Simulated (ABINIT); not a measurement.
# Run report: BN, effective mass calculation (part 2 of 2)

Continued. System: BN (F-43m, 2 atoms in the cell). Method: Kohn-Sham DFT of a periodic cell, PBE, JTH PAW PBE v2.0, no spin polarisation (ABINIT 10.8.3); cutoff 598.65 eV, 9×9×9 k-mesh, fixed occupations. The structure derives from a Materials Project entry. Some settings of this run were made unusual or wrong on purpose.

Geometry of the input (Å; fractional positions):
```
0.0000  1.8130  1.8130
1.8130  0.0000  1.8130
1.8130  1.8130  0.0000
N  0.2500  0.2500  0.2500
B  0.0000  0.0000  0.0000
```

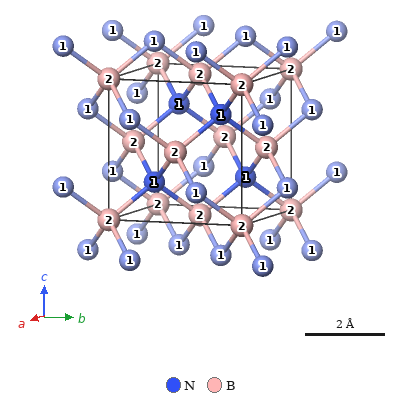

*The input geometry (ball-and-stick view of the cell 4 times as large as that of the calculation, set on its symmetry axes, seen slightly off an axis; neighbours outside the cell are drawn fainter; atoms are numbered from 1 in the order of the input).*

The program's output, continued:
```
--- !DatasetInfo
iteration_state: {dtset: 2, }
dimensions: {natom: 2, nkpt: 2, mband: 10, nsppol: 1, nspinor: 1, nspden: 1, mpw: 411, }
cutoff_energies: {ecut:  22.0, pawecutdg:  44.0, }
electrons: {nelect:   8.00000000E+00, charge:   0.00000000E+00, occopt:   1.00000000E+00, tsmear:   1.00000000E-02, }
meta: {optdriver: 0, ionmov: 0, optcell: 0, iscf: -2, paral_kgb: 0, }
...

 mkfilename : getden/=0, take file _DEN from output of DATASET   1.

 Exchange-correlation functional for the present dataset will be:
  GGA: Perdew-Burke-Ernzerhof functional - ixc=11
  J.P.Perdew, K.Burke, M.Ernzerhof, PRL 77, 3865 (1996)

 Real(R)+Recip(G) space primitive vectors, cartesian coordinates (Bohr,Bohr^-1):
 R(1)=  0.0000000  3.4260754  3.4260754  G(1)= -0.1459396  0.1459396  0.1459396
 R(2)=  3.4260754  0.0000000  3.4260754  G(2)=  0.1459396 -0.1459396  0.1459396
 R(3)=  3.4260754  3.4260754  0.0000000  G(3)=  0.1459396  0.1459396 -0.1459396
 Unit cell volume ucvol=  8.0430492E+01 bohr^3
 Angles (23,13,12)=  6.00000000E+01  6.00000000E+01  6.00000000E+01 degrees

 Coarse grid specifications (used for wave-functions):

 getcut: wavevector=  0.0000  0.0000  0.0000  ngfft=  24  24  24
         ecut(hartree)=     22.000   => boxcut(ratio)=   2.34597

 getcut : COMMENT -
  Note that boxcut > 2.2 ; recall that boxcut=Gcut(box)/Gcut(sphere) = 2
  is sufficient for exact treatment of convolution.
  Such a large boxcut is a waste : you could raise ecut
  e.g. ecut=   30.269721 Hartrees makes boxcut=2

 Fine grid specifications (used for densities):

 getcut: wavevector=  0.0000  0.0000  0.0000  ngfft=  30  30  30
         ecut(hartree)=     44.000   => boxcut(ratio)=   2.07587
--------------------------------------------------------------------------------

================================================================================
 Non-SCF case, kpt    1 (  0.00000  0.00000  0.00000), residuals and eigenvalues=
  9.13E-06  1.50E-06  2.23E-06  7.81E-06  6.71E-06  1.77E-06  1.06E-06  1.21E-06
  1.36E-03  7.02E-04
 -4.2570E-01  3.1441E-01  3.1441E-01  3.1441E-01  6.3639E-01  6.3639E-01
  6.3640E-01  6.8854E-01  1.2176E+00  1.3463E+00
 Non-SCF case, kpt    2 (  0.50000  0.50000  0.00000), residuals and eigenvalues=
  3.38E-06  2.41E-06  1.62E-06  9.42E-06  2.01E-06  4.17E-06  7.54E-06  3.36E-06
  1.24E-05  5.04E-05
 -2.2250E-01 -1.1482E-02  1.3569E-01  1.3569E-01  4.7778E-01  6.5121E-01
  9.6831E-01  9.6831E-01  1.0734E+00  1.3080E+00

--- !ResultsGS
iteration_state: {dtset: 2, }
comment   : Summary of ground state results
lattice_vectors:
- [  0.0000000,   3.4260754,   3.4260754, ]
- [  3.4260754,   0.0000000,   3.4260754, ]
- [  3.4260754,   3.4260754,   0.0000000, ]
lattice_lengths: [   4.84520,    4.84520,    4.84520, ]
lattice_angles: [ 60.000,  60.000,  60.000, ] # degrees, (23, 13, 12)
lattice_volume:   8.0430492E+01
convergence: {deltae:  0.000E+00, res2:  0.000E+00, residm:  9.419E-06, diffor:  0.000E+00, }
etotal    :  -1.29777489E+01
entropy   :   0.00000000E+00
fermie    :   3.14408168E-01
cartesian_stress_tensor: null
pressure_GPa: null
xred      :
- [  2.5000E-01,   2.5000E-01,   2.5000E-01,  N]
- [  0.0000E+00,   0.0000E+00,   0.0000E+00,  B]
cartesian_forces: null
force_length_stats: {min: null, max: null, mean: null, }
...

 Integrated electronic density in atomic spheres:
 ------------------------------------------------
 Atom  Sphere_radius  Integrated_density
    1        1.20497          2.68209224
    2        1.70617          2.05510362

================================================================================

 ----iterations are completed or convergence reached----

 Mean square residual over all n,k,spin=   40.817E-07; max=  94.191E-07
 reduced coordinates (array xred) for    2 atoms
       0.250000000000      0.250000000000      0.250000000000
       0.000000000000      0.000000000000      0.000000000000

 cartesian coordinates (angstrom) at end:
    1      0.90650049939226     0.90650049939226     0.90650049939226
    2      0.00000000000000     0.00000000000000     0.00000000000000
 length scales=  1.000000000000  1.000000000000  1.000000000000 bohr
              =  0.529177210544  0.529177210544  0.529177210544 angstroms
 Eigenvalues (hartree) for nkpt=   2  k points:
 kpt#   1, nband= 10, wtk=  1.00000, kpt=  0.0000  0.0000  0.0000 (reduced coord)
  -0.42570    0.31441    0.31441    0.31441    0.63639    0.63639    0.63640    0.68854
   1.21760    1.34628
 kpt#   2, nband= 10, wtk=  1.00000, kpt=  0.5000  0.5000  0.0000 (reduced coord)
  -0.22250   -0.01148    0.13569    0.13569    0.47778    0.65121    0.96831    0.96831
   1.07338    1.30795

================================================================================
== DATASET  3 ==================================================================

--- !DatasetInfo
iteration_state: {dtset: 3, }
dimensions: {natom: 2, nkpt: 2, mband: 10, nsppol: 1, nspinor: 1, nspden: 1, mpw: 411, }
cutoff_energies: {ecut:  22.0, pawecutdg:  44.0, }
electrons: {nelect:   8.00000000E+00, charge:   0.00000000E+00, occopt:   1.00000000E+00, tsmear:   1.00000000E-02, }
meta: {optdriver: 1, rfelfd: 2, }
...

 mkfilename : getwfk/=0, take file _WFK from output of DATASET   2.

 mkfilename : getden/=0, take file _DEN from output of DATASET   1.

 Exchange-correlation functional for the present dataset will be:
  GGA: Perdew-Burke-Ernzerhof functional - ixc=11
  J.P.Perdew, K.Burke, M.Ernzerhof, PRL 77, 3865 (1996)

 Real(R)+Recip(G) space primitive vectors, cartesian coordinates (Bohr,Bohr^-1):
 R(1)=  0.0000000  3.4260754  3.4260754  G(1)= -0.1459396  0.1459396  0.1459396
 R(2)=  3.4260754  0.0000000  3.4260754  G(2)=  0.1459396 -0.1459396  0.1459396
 R(3)=  3.4260754  3.4260754  0.0000000  G(3)=  0.1459396  0.1459396 -0.1459396
 Unit cell volume ucvol=  8.0430492E+01 bohr^3
 Angles (23,13,12)=  6.00000000E+01  6.00000000E+01  6.00000000E+01 degrees
 setup1 : take into account q-point for computing boxcut.

 Coarse grid specifications (used for wave-functions):

 getcut: wavevector=  0.0000  0.0000  0.0000  ngfft=  24  24  24
         ecut(hartree)=     22.000   => boxcut(ratio)=   2.34597

 getcut : COMMENT -
  Note that boxcut > 2.2 ; recall that boxcut=Gcut(box)/Gcut(sphere) = 2
  is sufficient for exact treatment of convolution.
  Such a large boxcut is a waste : you could raise ecut
  e.g. ecut=   30.269721 Hartrees makes boxcut=2

 Fine grid specifications (used for densities):

 getcut: wavevector=  0.0000  0.0000  0.0000  ngfft=  30  30  30
         ecut(hartree)=     44.000   => boxcut(ratio)=   2.07587
--------------------------------------------------------------------------------

 ==>  initialize data related to q vector <==

 The list of irreducible perturbations for this q vector is:
    1)    idir= 1    ipert=   3
    2)    idir= 2    ipert=   3
    3)    idir= 3    ipert=   3

================================================================================

--------------------------------------------------------------------------------
 Perturbation wavevector (in red.coord.)   0.000000  0.000000  0.000000
 Perturbation : derivative vs k along direction   1
 The set of symmetries contains only one element for this perturbation.
 symkpt : not enough symmetry to change the number of k points.

--------------------------------------------------------------------------------

--------------------------------------------------------------------------------

 Initialisation of the first-order wave-functions :
  ireadwf=   0

--- !BeginCycle
iteration_state: {dtset: 3, }
solver: {iscf: -3, nstep: 200, nline: 4, wfoptalg: 10, }
tolerances: {tolwfr: 1.00E-20, }
...

     iter   2DEtotal(Ha)        deltaE(Ha) residm    vres2
-ETOT  1  -34.466307533520     -3.447E+01 4.389E-02 0.000E+00
 ETOT  2  -34.467148347881     -8.408E-04 9.229E-06 0.000E+00
 ETOT  3  -34.467149740797     -1.393E-06 6.169E-09 0.000E+00
 ETOT  4  -34.467149736763      4.034E-09 1.347E-12 0.000E+00
 ETOT  5  -34.467149736969     -2.064E-10 6.829E-16 0.000E+00
 ETOT  6  -34.467149736968      1.734E-12 1.235E-19 0.000E+00
 ETOT  7  -34.467149736968     -1.421E-14 9.489E-21 0.000E+00

 At SCF step    7   max residual=  9.49E-21 < tolwfr=  1.00E-20 =>converged.
================================================================================

 ----iterations are completed or convergence reached----

 Mean square residual over all n,k,spin=   38.455E-22; max=  94.893E-22
 dfpt_looppert : ek2=    4.0359628629E+01
          f-sum rule ratio=    1.8182954002E+00
 Expectation of eigenvalue derivatives (hartree) for nkpt=   2  k points:
  (in case of degenerate eigenvalues, averaged derivative)
 kpt#   1, nband= 10, wtk=  0.50000, kpt=  0.0000  0.0000  0.0000 (reduced coord)
   0.00060   -0.00006    0.00002    0.00032   -0.00009   -0.00014    0.00051   -0.00000
  -0.00393    0.32509
 prteigrs : prtvol=0 or 1, do not print more k-points.

 2DEtotal=   -0.3446714974E+02 Ha. Also 2DEtotal=   -0.937898924291E+03 eV
    (  non-var. 2DEtotal :   -3.4452768768E+01 Ha)

--------------------------------------------------------------------------------
 Perturbation wavevector (in red.coord.)   0.000000  0.000000  0.000000
 Perturbation : derivative vs k along direction   2
 The set of symmetries contains only one element for this perturbation.
 symkpt : not enough symmetry to change the number of k points.

--------------------------------------------------------------------------------

--------------------------------------------------------------------------------

 Initialisation of the first-order wave-functions :
  ireadwf=   0

--- !BeginCycle
iteration_state: {dtset: 3, }
solver: {iscf: -3, nstep: 200, nline: 4, wfoptalg: 10, }
tolerances: {tolwfr: 1.00E-20, }
...

     iter   2DEtotal(Ha)        deltaE(Ha) residm    vres2
-ETOT  1  -34.464835762034     -3.446E+01 4.428E-02 0.000E+00
 ETOT  2  -34.465480525561     -6.448E-04 9.187E-06 0.000E+00
 ETOT  3  -34.465481262932     -7.374E-07 6.173E-09 0.000E+00
 ETOT  4  -34.465481236243      2.669E-08 1.353E-12 0.000E+00
 ETOT  5  -34.465481236378     -1.349E-10 6.915E-16 0.000E+00
 ETOT  6  -34.465481236371      6.871E-12 1.254E-19 0.000E+00
 ETOT  7  -34.465481236371      0.000E+00 9.253E-21 0.000E+00

 At SCF step    7   max residual=  9.25E-21 < tolwfr=  1.00E-20 =>converged.
================================================================================

 ----iterations are completed or convergence reached----

 Mean square residual over all n,k,spin=   33.786E-22; max=  92.530E-22
 dfpt_looppert : ek2=    4.0359628629E+01
          f-sum rule ratio=    1.8185454684E+00
 Expectation of eigenvalue derivatives (hartree) for nkpt=   2  k points:
  (in case of degenerate eigenvalues, averaged derivative)
 kpt#   1, nband= 10, wtk=  0.50000, kpt=  0.0000  0.0000  0.0000 (reduced coord)
  -0.00010   -0.00005    0.00008   -0.00036   -0.00005    0.00017   -0.00054    0.00001
  -0.00287   -0.33250
 prteigrs : prtvol=0 or 1, do not print more k-points.

 2DEtotal=   -0.3446548124E+02 Ha. Also 2DEtotal=   -0.937853522077E+03 eV
    (  non-var. 2DEtotal :   -3.4456067706E+01 Ha)

--------------------------------------------------------------------------------
 Perturbation wavevector (in red.coord.)   0.000000  0.000000  0.000000
 Perturbation : derivative vs k along direction   3
 The set of symmetries contains only one element for this perturbation.
 symkpt : not enough symmetry to change the number of k points.

--------------------------------------------------------------------------------

--------------------------------------------------------------------------------

 Initialisation of the first-order wave-functions :
  ireadwf=   0

--- !BeginCycle
iteration_state: {dtset: 3, }
solver: {iscf: -3, nstep: 200, nline: 4, wfoptalg: 10, }
tolerances: {tolwfr: 1.00E-20, }
...

     iter   2DEtotal(Ha)        deltaE(Ha) residm    vres2
-ETOT  1  -34.463616836557     -3.446E+01 4.408E-02 0.000E+00
 ETOT  2  -34.464334522493     -7.177E-04 9.194E-06 0.000E+00
 ETOT  3  -34.464335630557     -1.108E-06 6.163E-09 0.000E+00
 ETOT  4  -34.464335619067      1.149E-08 1.345E-12 0.000E+00
 ETOT  5  -34.464335619240     -1.740E-10 6.831E-16 0.000E+00
 ETOT  6  -34.464335619237      3.745E-12 1.241E-19 0.000E+00
 ETOT  7  -34.464335619237     -7.105E-15 9.533E-21 0.000E+00

 At SCF step    7   max residual=  9.53E-21 < tolwfr=  1.00E-20 =>converged.
================================================================================

 ----iterations are completed or convergence reached----

 Mean square residual over all n,k,spin=   43.478E-22; max=  95.332E-22
 dfpt_looppert : ek2=    4.0359628629E+01
          f-sum rule ratio=    1.8182487357E+00
 Expectation of eigenvalue derivatives (hartree) for nkpt=   2  k points:
  (in case of degenerate eigenvalues, averaged derivative)
 kpt#   1, nband= 10, wtk=  0.50000, kpt=  0.0000  0.0000  0.0000 (reduced coord)
  -0.00013    0.00015   -0.00031   -0.00012   -0.00003    0.00019    0.00016   -0.00009
   0.01250   -0.35962
 prteigrs : prtvol=0 or 1, do not print more k-points.

 2DEtotal=   -0.3446433562E+02 Ha. Also 2DEtotal=   -0.937822348246E+03 eV
    (  non-var. 2DEtotal :   -3.4449989121E+01 Ha)

 CALCULATION OF EFFECTIVE MASSES
 NOTE : Additional infos (eff. mass eigenvalues, eigenvectors and, if degenerate, average mass) are available in stdout.

--- !WARNING
message: |
    Effective masses calculations require given k-point(s) to be band extrema for given bands, but max abs gradient of band(s) was found to be greater than 1e-5. Abinit will continue anyway.
...

--- !WARNING
message: |
    Effective masses calculations require given k-point(s) to be band extrema for given bands, but max abs gradient of band(s) was found to be greater than 1e-5. Abinit will continue anyway.
...

--- !WARNING
message: |
    Effective masses calculations require given k-point(s) to be band extrema for given bands, but max abs gradient of band(s) was found to be greater than 1e-5. Abinit will continue anyway.
...

 COMMENTS:
 - At k-point ( 0.000, 0.000, 0.000), bands     2 through     4
   are DEGENERATE (effective mass tensor is therefore not defined).
   See Section IIIB Eqs. (67)-(70) and Appendix E of PRB 93 205147 (2016).
 - Angular average effective mass for Frohlich model is to be averaged over degenerate bands. See later.
 - Associated theta integrals calculated with ntheta=    100 points.

 K-point ( 0.000, 0.000, 0.000) | band =     2
 Transport equivalent effective mass tensor:
             -0.3728401312             -0.0000373485              0.0000927020
             -0.0000373485             -0.3721316356              0.0000353386
              0.0000927020              0.0000353386             -0.3720350218
 Transport equivalent effective mass tensor eigenvalues:
             -0.3728530127             -0.3721376974             -0.3720160786
 Angular average effective mass 1/(<1/m>)=  -0.2859718546
 Angular average effective mass for Frohlich model (<m**0.5>)**2=  -0.2902974614
 Effective masses along directions: (cart. coord. / red. coord. -> eff. mass)
    1:   1.000000  0.000000  0.000000 /   0.000000  0.707107  0.707107 ->  -0.5052395219
    2:   0.000000  1.000000  0.000000 /   0.707107  0.000000  0.707107 ->  -0.5018898915
    3:   0.000000  0.000000  1.000000 /   0.707107  0.707107  0.000000 ->  -0.5030617761
    4:   0.707107  0.707107  0.000000 /   0.408248  0.408248  0.816497 ->  -0.2756701248
    5:   0.577350  0.577350  0.577350 /   0.577350  0.577350  0.577350 ->  -0.2394913055

 K-point ( 0.000, 0.000, 0.000) | band =     3
 Transport equivalent effective mass tensor:
             -1.0930957976              0.0001888191              0.0001242740
              0.0001888191             -1.0941742846             -0.0000846402
              0.0001242740             -0.0000846402             -1.0938484126
 Transport equivalent effective mass tensor eigenvalues:
             -1.0942352417             -1.0938344093             -1.0930488438
 Angular average effective mass 1/(<1/m>)=  -0.6193232348
 Angular average effective mass for Frohlich model (<m**0.5>)**2=  -0.6347848892
 Effective masses along directions: (cart. coord. / red. coord. -> eff. mass)
    1:   1.000000  0.000000  0.000000 /   0.000000  0.707107  0.707107 ->  -0.5297721046
    2:   0.000000  1.000000  0.000000 /   0.707107  0.000000  0.707107 ->  -0.5293018411
    3:   0.000000  0.000000  1.000000 /   0.707107  0.707107  0.000000 ->  -0.5294786387
    4:   0.707107  0.707107  0.000000 /   0.408248  0.408248  0.816497 ->  -0.5296643312
    5:   0.577350  0.577350  0.577350 /   0.577350  0.577350  0.577350 ->  -1.2540730637

 K-point ( 0.000, 0.000, 0.000) | band =     4
 Transport equivalent effective mass tensor:
            -11.2276165888             -0.0006060304              0.0003285222
             -0.0006060304            -11.1891639683              0.0042469342
              0.0003285222              0.0042469342            -11.1978141511
 Transport equivalent effective mass tensor eigenvalues:
            -11.2276314643            -11.1995405192            -11.1874227247
 Angular average effective mass 1/(<1/m>)=  -1.5380601858
 Angular average effective mass for Frohlich model (<m**0.5>)**2=  -1.7921092700
 Effective masses along directions: (cart. coord. / red. coord. -> eff. mass)
    1:   1.000000  0.000000  0.000000 /   0.000000  0.707107  0.707107 ->  -0.5301577346
    2:   0.000000  1.000000  0.000000 /   0.707107  0.000000  0.707107 ->  -0.5299587687
    3:   0.000000  0.000000  1.000000 /   0.707107  0.707107  0.000000 ->  -0.5300014269
    4:   0.707107  0.707107  0.000000 /   0.408248  0.408248  0.816497 ->  -4.0773907514
    5:   0.577350  0.577350  0.577350 /   0.577350  0.577350  0.577350 ->  -1.2657393005

 Angular average effective mass for Frohlich model, averaged over degenerate bands.
 Value of     (<<m**0.5>>)**2 =     7.946078E-01
 Absolute Value of <<m**0.5>> =     8.914078E-01

 K-point ( 0.500, 0.500, 0.000) | band =     5
 Effective mass tensor:
              0.2987924054              0.0000024845              0.0000819040
              0.0000024845              0.2987896188             -0.0000546309
              0.0000819040             -0.0000546309              0.9151436659
 Effective mass tensor eigenvalues:
              0.2987881509              0.2987938576              0.9151436816
 Angular average effective mass 1/(<1/m>)=   0.3852888233
 Angular average effective mass for Frohlich model (<m**0.5>)**2=   0.4110624669
 Effective masses along directions: (cart. coord. / red. coord. -> eff. mass)
    1:   1.000000  0.000000  0.000000 /   0.000000  0.707107  0.707107 ->   0.2987923981
    2:   0.000000  1.000000  0.000000 /   0.707107  0.000000  0.707107 ->   0.2987896155
    3:   0.000000  0.000000  1.000000 /   0.707107  0.707107  0.000000 ->   0.9151436335
    4:   0.707107  0.707107  0.000000 /   0.408248  0.408248  0.816497 ->   0.2987934961
    5:   0.577350  0.577350  0.577350 /   0.577350  0.577350  0.577350 ->   0.3853014539

 END OF EFFECTIVE MASSES SECTION

================================================================================

 ---- first-order wavefunction calculations are completed ----

 respfn : d/dk was computed, but no 2DTE, so no DDB output.

== END DATASET(S) ==============================================================
================================================================================

 -outvars: echo values of variables after computation  --------
            acell      1.0000000000E+00  1.0000000000E+00  1.0000000000E+00 Bohr
           etotal1    -1.2977748909E+01
           etotal3    -3.4464335619E+01
            fcart1    -6.1400549124E-31 -3.0700274562E-30  1.8420164737E-30
                       6.1400549124E-31  3.0700274562E-30 -1.8420164737E-30
            rprim      0.0000000000E+00  3.4260753537E+00  3.4260753537E+00
                       3.4260753537E+00  0.0000000000E+00  3.4260753537E+00
                       3.4260753537E+00  3.4260753537E+00  0.0000000000E+00
           strten1     1.2068893954E-04  1.2068893954E-04  1.2068893954E-04
                       0.0000000000E+00  0.0000000000E+00  0.0000000000E+00
           xangst      9.0650049939E-01  9.0650049939E-01  9.0650049939E-01
                       0.0000000000E+00  0.0000000000E+00  0.0000000000E+00
             xred      2.5000000000E-01  2.5000000000E-01  2.5000000000E-01
                       0.0000000000E+00  0.0000000000E+00  0.0000000000E+00
 Calculation completed.
```

Outcome:

```csv
quantity,value
outcome,converged
space group (tolerance 0.01 Å),F-43m (216)
electrons treated,8
free energy,−353.1425 eV
Fermi energy of the self-consistent step,8.555 eV
pressure,−3.55 GPa
largest force (length of the vector),under 0.001 eV/Å
hardware,"1 thread of Arm Neoverse V1, 24 GiB of memory available, shared host"
```

Diagnosis:

Some settings of this run were drawn to be unusual or wrong (tolwfr2 set to 1e-05 (from 1e-20)). It converged; results that depend on the unusual settings are not reference values.
